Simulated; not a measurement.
## AlNi: a changed input and its effect

System: AlNi (P4mm, 2 atoms in the cell).
Method of run A: DFT PBE, scalar-relativistic, plane waves, PAW, no spin polarisation.

The structure derives from a Materials Project entry. Text and figures count atoms from 1; the logs count them from 0 in places.

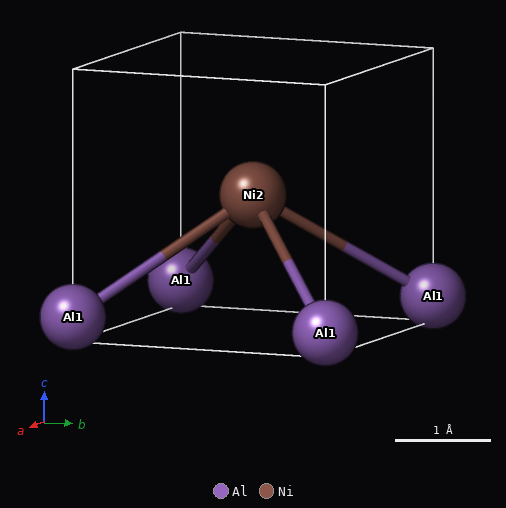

The structure (ball-and-stick view of the cell of the calculation, seen slightly off an axis; atoms are numbered from 1 in the order of the input). Near neighbours in the crystal (not all of them lie inside the picture): Al has 4 Ni at 2.36 Å; Ni has 4 Al at 2.36 Å.

**Input file, run A**
```yaml
crystal:
  lattice:
    - [2.042809807, -2.042809807, 0.0]
    - [2.042809807, 2.042809807, 0.0]
    - [0.0, 0.0, 2.9011416498]
  atoms:
    - { symbol: Al, position: [0.0, 0.0, 0.0904816213] }
    - { symbol: Ni, position: [0.5, 0.5, 0.5] }
basis:
  ecutwfc: 420
kpoints:
  mp_grid: { grid: [20, 20, 20] }
hamiltonian:
  xc: pbe
scf:
  occupations: { method: gaussian, width: 0.15 }
output:
  forces: true
  stress: true
  eigenvalues: true
```

Launched with:
```bash
dft run input.yaml --threads 1 --pin off --max-ram 2560MiB --backend cpu --events-out ev --progress --plain --runs-dir out
```

Hardware: 1 thread of AMD EPYC (Zen 3), 32 GiB of memory available, shared host.

**Output, shortened to warnings, some set-up lines, iterations and results (run A)**
```
Basis set: ecut = 420 eV, 461 PW (Γ), exchange–correlation on 40×40×40 points (8 copies of the dense FFT grid, shifted against one another)
Symmetry: 8 space group operations
k-points: 726 of 8000 (time reversal used)
Initial density: superposition of atomic densities (neutral atoms: chi_scale 0, normalization atom), corrected by the library's trained network
[...]
SCF iter   1: F=—  HF=-6378.338940 eV  |F-HF|=—  |Δ(HF+E_count)|=         —  Δρ=1.52e-3  dr2=2.88e-4  ethr=1.77e-3  ⟨swp⟩=4.4  Hψ=48781  notcnv=0
SCF iter   2: F=—  HF=-6378.339034 eV  |F-HF|=—  |Δ(HF+E_count)|=   9.36e-5  Δρ=9.52e-4  dr2=1.42e-4  ethr=1.37e-6  ⟨swp⟩=2.0  Hψ=24077  notcnv=0
SCF iter   3: F=—  HF=-6378.339054 eV  |F-HF|=—  |Δ(HF+E_count)|=   1.98e-5  Δρ=1.68e-4  dr2=2.97e-6  ethr=6.77e-7  ⟨swp⟩=2.2  Hψ=15311  notcnv=0
SCF iter   4: F=—  HF=-6378.339077 eV  |F-HF|=—  |Δ(HF+E_count)|=   2.29e-5  Δρ=5.91e-5  dr2=5.00e-7  ethr=1.41e-8  ⟨swp⟩=2.0  Hψ=17636  notcnv=0
SCF iter   5: F=-6378.339077 eV  HF=-6378.339077 eV  |F-HF|=3.07e-8  |Δ(HF+E_count)|=   9.18e-8  Δρ=1.49e-5  dr2=3.20e-8  ethr=2.38e-9  ⟨swp⟩=2.2  Hψ=14862  notcnv=0
SCF iter   6: F=-6378.339077 eV  HF=-6378.339077 eV  |F-HF|=2.13e-9  |Δ(HF+E_count)|=   6.79e-9  Δρ=4.09e-6  dr2=1.95e-9  ethr=1.52e-10  ⟨swp⟩=3.3  Hψ=40523  notcnv=0
SCF 1 converged in 6 iterations: F = -6378.339077 eV  dr2 = 1.95e-9
SCF converged after 6 iterations
Free energy (F): -6378.339077 eV
Harris-Foulkes:  -6378.339077 eV  (|F-HF|=2.13e-9)
Internal energy: -6378.329259 eV  (E = F + TS)
E sigma→0 (E₀):  -6378.334168 eV
Entropy (-TS):   -0.009817 eV (-4.909 meV/atom)
Fermi energy:    13.745960 eV
--- Per-component energies (eV) ---
  E_band       = -340.886977
  E_kinetic    = 311.294717
  E_local      = -4472.845721  (includes V_loc(G=0)·N_el)
  E_nonlocal   = 648.125517
  E_hartree    = 1924.290870
  E_xc         = -126.253215
  E_vxc        = -140.582915  (∫ρ·V_xc dr)
  E_paw        = -2100.624223  (= ΣΔE_a)
  E_vpaw       = -535.464452  (= ΣTr[D̂ρ^β])
  E_aug_tail   = 0.000486  (compensation charges beyond the density's cutoff)
  E_ewald      = -2562.317692
  E_smearing   = -0.009817  (= −TS)
  E_closure    = 0.000000  (closes the sum)
  Σ components = -6378.339077   (vs F -6378.339077, Δ=0.00e0)
--- Forces (eV/Å), atoms counted from 1 ---
  atom   1  Al     0.00000000    -0.00000000    -1.49214759
  atom   2  Ni    -0.00000000     0.00000000     1.49213923
  max |Σ_I F_I| component: 8.37e-6 eV/Å
--- Stress (GPa, compression-positive) ---
        5.585938      -0.000000       0.000000
       -0.000000       5.585938      -0.000000
        0.000000       0.000000       1.896783
  P = ⅓ Tr σ = 4.3562 GPa (43.562 kbar)
```

The input of run B differs as follows (lines with − go, lines with + come):
```diff
+  precision: f64
+  hubbard: { sites: [{ species: Ni, l: d, u_eff: 6.0 }], double_counting: fll }
+  n_extra_bands: 4
+  eigensolver: { kind: davidson }
```

How does run B compare with run A?

The total energies belong to different models, so their difference says nothing on which is more stable or more accurate. The pressure goes from 4.36 to 3.07 GPa. The largest force goes from 1.492 to 1.342 eV/Å. The SCF takes 10 iterations against 6. On the same kind of shared host run B took about 1.9 times as long. The two runs start from different initial densities, which also moves the count.

**Output, shortened to warnings, some set-up lines, iterations and results (run B)**
```
Basis set: ecut = 420 eV, 461 PW (Γ), exchange–correlation on 40×40×40 points (8 copies of the dense FFT grid, shifted against one another)
Symmetry: 8 space group operations
k-points: 726 of 8000 (time reversal used)
Initial density: superposition of atomic densities (chi_scale 0.1, normalization cell, long waves kept (reshape's long-wave potential 0.00 eV rms))
[...]
SCF iter   1: F=—  HF=-6376.493817 eV  |F-HF|=—  |Δ(HF+E_count)|=         —  Δρ=1.81e-1  dr2=6.33e0  ethr=2.95e-2  ⟨swp⟩=2.0  Hψ=55243  notcnv=0
SCF iter   2: F=—  HF=-6376.381297 eV  |F-HF|=—  |Δ(HF+E_count)|=   1.13e-1  Δρ=1.19e-1  dr2=1.57e0  ethr=2.95e-2  ⟨swp⟩=3.1  Hψ=26979  notcnv=0  defer=6
SCF iter   3: F=—  HF=-6375.845547 eV  |F-HF|=—  |Δ(HF+E_count)|=   5.36e-1  Δρ=3.58e-2  dr2=3.52e-1  ethr=7.48e-3  ⟨swp⟩=3.0  Hψ=26549  notcnv=0  defer=11
SCF iter   4: F=—  HF=-6375.790663 eV  |F-HF|=—  |Δ(HF+E_count)|=   5.49e-2  Δρ=5.96e-3  dr2=4.74e-3  ethr=2.33e-5  ⟨swp⟩=3.8  Hψ=50880  notcnv=0  defer=39
SCF iter   5: F=—  HF=-6375.791385 eV  |F-HF|=—  |Δ(HF+E_count)|=   7.22e-4  Δρ=4.73e-3  dr2=3.08e-3  ethr=2.26e-5  ⟨swp⟩=2.1  Hψ=18737  notcnv=0  defer=14
SCF iter   6: F=—  HF=-6375.791244 eV  |F-HF|=—  |Δ(HF+E_count)|=   1.42e-4  Δρ=3.34e-4  dr2=3.75e-5  ethr=1.47e-5  ⟨swp⟩=2.1  Hψ=18714  notcnv=0  defer=10
SCF iter   7: F=—  HF=-6375.791262 eV  |F-HF|=—  |Δ(HF+E_count)|=   1.83e-5  Δρ=1.27e-4  dr2=3.88e-6  ethr=1.79e-7  ⟨swp⟩=4.0  Hψ=27159  notcnv=0  defer=7
SCF iter   8: F=—  HF=-6375.791263 eV  |F-HF|=—  |Δ(HF+E_count)|=   1.19e-6  Δρ=2.07e-4  dr2=8.10e-6  ethr=1.85e-8  ⟨swp⟩=3.9  Hψ=26694  notcnv=0  defer=3
SCF iter   9: F=—  HF=-6375.791261 eV  |F-HF|=—  |Δ(HF+E_count)|=   1.86e-6  Δρ=2.72e-5  dr2=1.72e-7  ethr=1.85e-8  ⟨swp⟩=3.0  Hψ=19976  notcnv=0  defer=1
SCF iter  10: F=-6375.791261 eV  HF=-6375.791261 eV  |F-HF|=2.01e-8  |Δ(HF+E_count)|=   4.05e-8  Δρ=9.83e-6  dr2=1.54e-8  ethr=8.20e-10  ⟨swp⟩=4.0  Hψ=27290  notcnv=0  defer=2
SCF 1 converged in 10 iterations: F = -6375.791261 eV  dr2 = 1.54e-8
  Residual-converged pass: ⟨swp⟩=3.0  Hψ=25361  notcnv=0  max |occ|·‖R‖ = 6.7e-6 eV (tolerance 6.7e-6 eV)  dr2=1.49e-8  dr2_onsite=1.25e-8  max |Δocc| = 3.9e-9
SCF converged after 10 iterations
Free energy (F): -6375.791261 eV
Harris-Foulkes:  -6375.791261 eV  (|F-HF|=2.01e-8)
Internal energy: -6375.783947 eV  (E = F + TS)
E sigma→0 (E₀):  -6375.787604 eV
Entropy (-TS):   -0.007315 eV (-3.657 meV/atom)
Fermi energy:    13.273631 eV
--- Per-component energies (eV) ---
  E_band       = -340.840465
  E_kinetic    = 314.730919
  E_local      = -4506.693284  (includes V_loc(G=0)·N_el)
  E_nonlocal   = 657.240375
  E_hartree    = 1952.700350
  E_xc         = -125.848424
  E_vxc        = -140.055407  (∫ρ·V_xc dr)
  E_hubbard    = 2.329619  (on-site DFT+U / exact-exchange correction)
  E_vhub       = -22.794735  (the Hubbard potential's part of the band-sum identity)
  E_paw        = -2107.926298  (= ΣΔE_a)
  E_vpaw       = -548.665660  (= ΣTr[D̂ρ^β])
  E_aug_tail   = 0.000488  (compensation charges beyond the density's cutoff)
  E_ewald      = -2562.317692
  E_smearing   = -0.007315  (= −TS)
  E_closure    = -0.000000  (closes the sum)
  Σ components = -6375.791261   (vs F -6375.791261, Δ=0.00e0)
--- Forces (eV/Å), atoms counted from 1 ---
  atom   1  Al     0.00000000     0.00000000    -1.34183595
  atom   2  Ni    -0.00000000     0.00000000     1.34199299
  max |Σ_I F_I| component: 1.57e-4 eV/Å
--- Stress (GPa, compression-positive) ---
        4.116119       0.000000       0.000000
        0.000000       4.116119       0.000000
        0.000000      -0.000000       0.968228
  P = ⅓ Tr σ = 3.0668 GPa (30.668 kbar)
Occupation matrices written to [file]
```

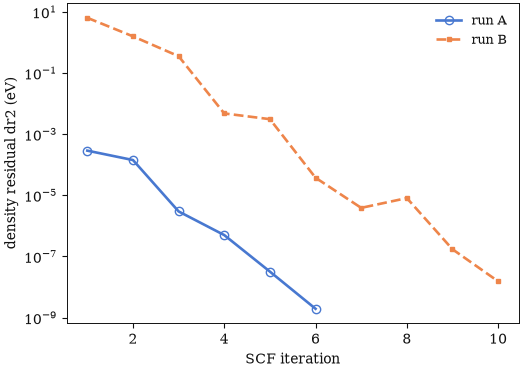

Convergence of the two runs: density residual dr2 against the SCF iteration. Run A takes 6 iterations in all, and run B takes 10.

**The two runs side by side**

| quantity | run A | run B |
| --- | --- | --- |
| outcome | converged | converged |
| free energy per atom (eV) | −3189.1695 | −3187.8956 |
| energy per atom, smearing taken to zero (eV) | −3189.1671 | −3187.8938 |
| gap on the mesh (eV) | 0.00 | 0.00 |
| pressure (GPa) | 4.36 | 3.07 |
| largest force (eV/Å) | 1.492 | 1.342 |
| SCF iterations | 6 | 10 |
| irreducible k-points | 726 | 726 |
| plane waves at Γ | 461 | 461 |
| wall time (shared host) | 17 s | 33 s |

For both runs: The run has no spin polarisation, so a magnetic state may lie lower.
